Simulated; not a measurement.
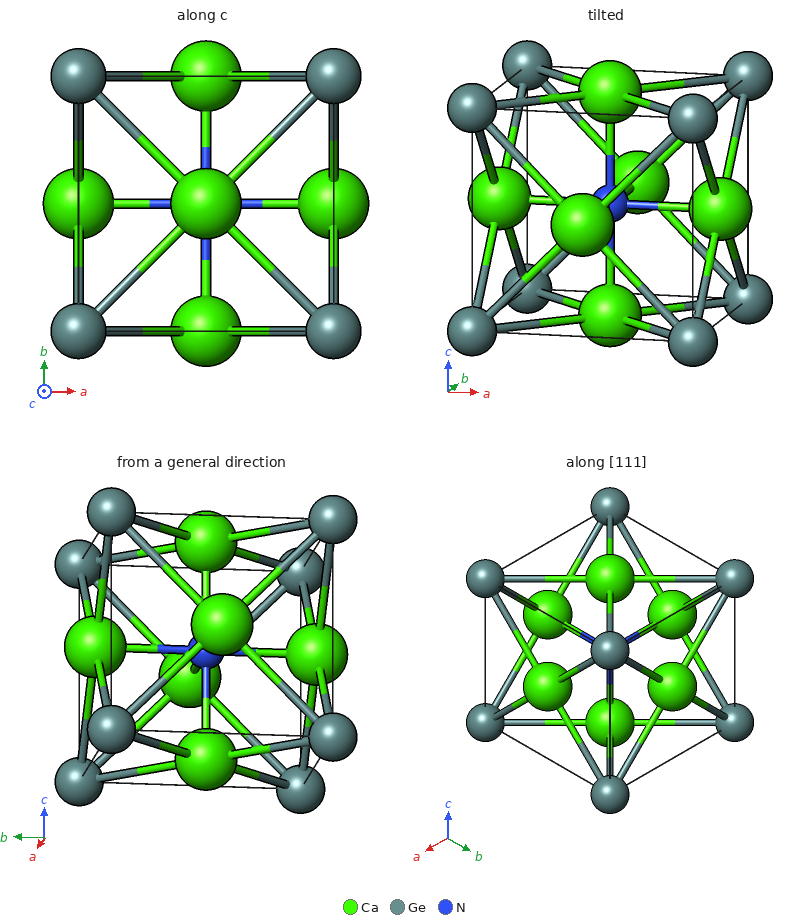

The crystal in a ball-and-stick representation, seen along the c axis, slightly off an axis, from a general direction and along [111]. The edges of the conventional unit cell are marked.

Bonds shown: Ca–Ge up to 3.85 Å, Ca–N up to 3.03 Å (cut-off distances).

What composition does the cell have?

Answer. Ca3GeN. The cell holds 3 Ca, 1 Ge, 1 N, counting shared atoms by their share.

What kind of lattice is this?

Answer. Primitive cubic.

Which space group does it belong to?

Answer. Pm-3m (No. 221), with Ca on 3c, Ge on 1a and N on 1b.

It goes back to a structure as deposited in the Crystallography Open Database. Relaxation method: DFT PBE, scalar-relativistic, plane waves, PAW.

Run time: a run of the PBE cell relaxation behind this (5 atoms in its input) needed 27 s of wall time on one thread (processor not recorded). The program was a development build.
